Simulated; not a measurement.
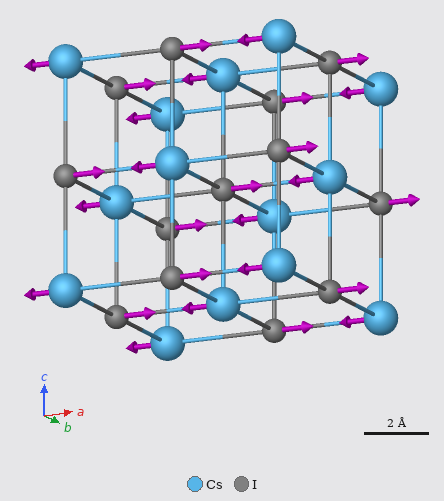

The lowest optical mode of a crystal of CsI, space group Fm-3m (No. 225), at the zone centre. The purple arrows give the relative displacements of the atoms. A ball-and-stick model of the conventional cell (4 times the calculation's cell), seen from a free direction. Lengths and directions refer to the drawn axes.

Level of theory: DFT LDA, scalar-relativistic, plane waves, PAW. (plane-wave cutoff 420 eV; k-point mesh 6 × 6 × 6; occupations fixed; no spin polarisation)

Frequencies are those without the non-analytic (LO–TO) term.

Is this crystal at a minimum with respect to the drawn distortion?

Answer. Yes: this softest mode has a real frequency, and so have all others here. That speaks for this wave vector alone: the rest of the zone isn't judged here. This is the T₁u mode (triply degenerate; one member of the set is drawn) at 72 cm⁻¹, the only optical level, infrared-active by symmetry. The I sublattice moves against the Cs sublattice, along a; it stretches short Cs–I bonds (3.73 Å); the kinetic energy is shared as I 51 %, Cs 49 %. Its infrared intensity is 1.6 (D/Å)²/amu for the set. The value is the transverse one; the longitudinal partner lies at 93 cm⁻¹.

Run time: the LDA phonon run behind this needed 63 s of wall time on one thread (processor not recorded). The program was a development build.
